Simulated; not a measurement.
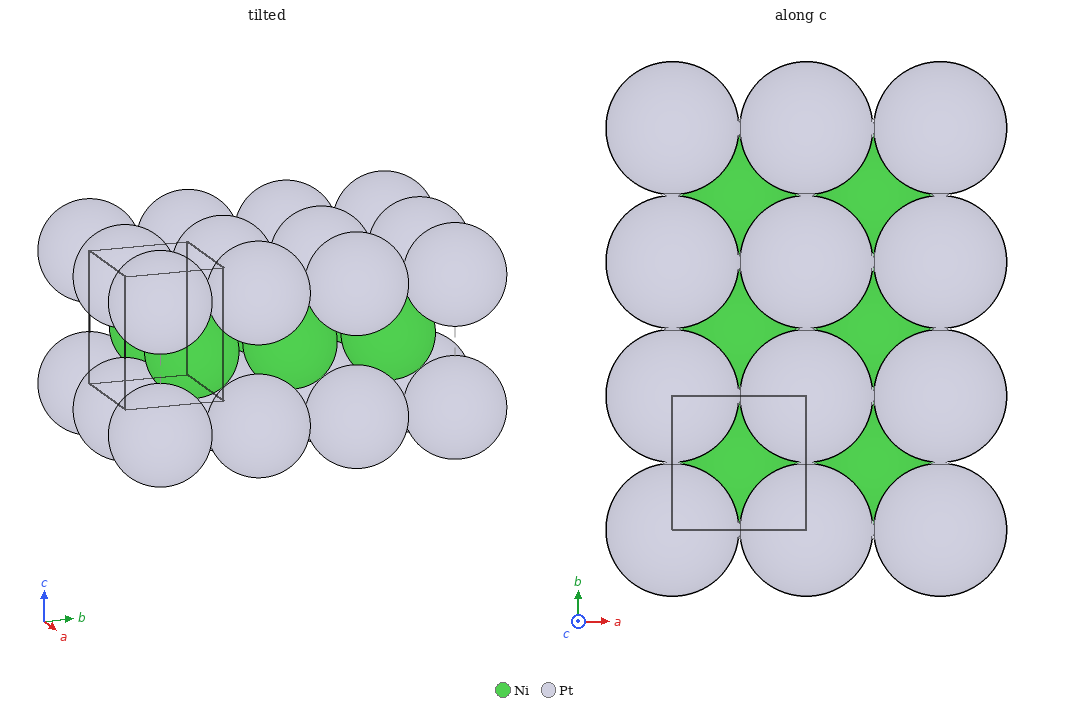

The crystal in a space-filling representation, seen slightly off an axis and along the c axis. Shown are 2×3×1 repeats of the conventional unit cell, one of them outlined in solid lines. Cell: a = 2.710 Å, b = 2.710 Å, c = 3.578 Å, α = 90.00°, β = 90.00°, γ = 90.00°.

- Composition: NiPt.
- It takes space group P4/mmm (No. 123) on a primitive tetragonal lattice.
- Prototype: CuAu (L1₀) type.
- The cell holds 2 atoms (1 Ni, 1 Pt), Z = 1.
- Ni is surrounded by eight Pt and four Ni in a cuboctahedral arrangement (about 2.6 Å to Pt, 2.7 Å to Ni). About every Pt there are eight Ni and four Pt in a cuboctahedral arrangement (about 2.6 Å to Ni, 2.7 Å to Pt).

It goes back to a structure based on an entry of the Materials Project. Earlier steps of the study may have refined or changed the cell and positions. It went into a calculation with the program.

Cost: the r2SCAN single point behind this (2 atoms in its input) took 9 s of wall time on 2 threads of Arm Neoverse V2, with a peak memory of 0.37 GiB. The host was shared, and the program was a development build.
